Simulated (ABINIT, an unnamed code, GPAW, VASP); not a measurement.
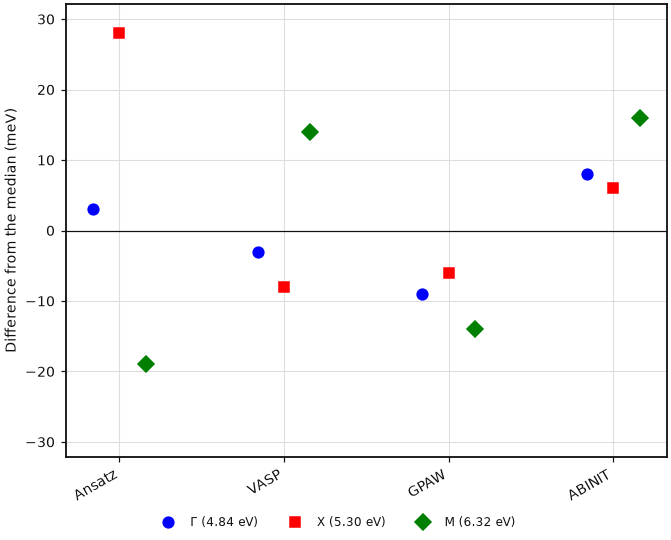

Direct gap at each named k point, for HfO2, space group P4_2/nmc, 6 atoms in the cell; a = 3.558 Å, c = 5.172 Å (tetragonal axes). Four programs ran PBE (no spin polarisation, no spin-orbit coupling) on the same cell and 8×8×5 k mesh. The plot shows each result less the median of the plane-wave runs, which the legend gives. The cell is at 10 GPa in the unnamed code. The smallest gap over all k points computed is less than these values: 4.78 eV in the unnamed code, from the valence top at a point off the named ones to the conduction bottom at Γ.

Q: How well do the programs agree?

A: The plane-wave programs (unnamed code, ABINIT, GPAW and VASP) agree within 36 meV at these points; their potentials differ as well, also in the shells treated as valence.

```
program         kind  valence electrons  Γ (eV)  X (eV)  M (eV)
 unnamed  plane waves                 76   4.840   5.325   6.305
   VASP  plane waves                 44   4.834   5.289   6.338
   GPAW  plane waves                 48   4.828   5.291   6.310
 ABINIT  plane waves                 48   4.845   5.303   6.340
```

Settings. Unnamed-code PAW, 420 eV cutoff, Fermi-Dirac smearing of 0.05 eV (unnamed code). VASP PAW PBE potentials, release 64 (Hf_pv, O), 520 eV cutoff, Fermi-Dirac smearing of 0.05 eV (VASP 6.6.1). GPAW PAW data sets (gpaw-data 1.2.1), 800 eV cutoff, Fermi-Dirac smearing of 0.05 eV (GPAW). JTH PAW PBE v2.0, 626 eV cutoff, Fermi-Dirac smearing of 0.05 eV (ABINIT).

Spin-orbit coupling is left out, which matters for Hf. LDA, GGA and most meta-GGA functionals understate gaps. The usual form of HfO2 is monoclinic.

Run times:

|  | unnamed code | ABINIT | GPAW | VASP |
| --- | --- | --- | --- | --- |
| wall time | 4.8 s | - | - | - |
| run on | 2 threads | 1 thread | 1 thread | 1 core |
| processor | Intel Xeon at 2.7 GHz | Arm Neoverse V2 | Arm Neoverse V2 | Intel Xeon Platinum 8488C (Sapphire Rapids) |
| launch command | `dft run input.yaml --threads 2 --pin off --max-ram 5120MiB --backend cpu --events-out ev --progress --plain --runs-dir out` | `abinit run.abi > log 2>&1` | `OMP_NUM_THREADS=1 python run.py` | `mpirun -np 1 vasp_std > vasp.out` |

Each time is that of a single run on a host shared with other jobs, which can slow it. A run may also have computed things that aren't shown. The unnamed code was a development build. These times show the scale of the cost.
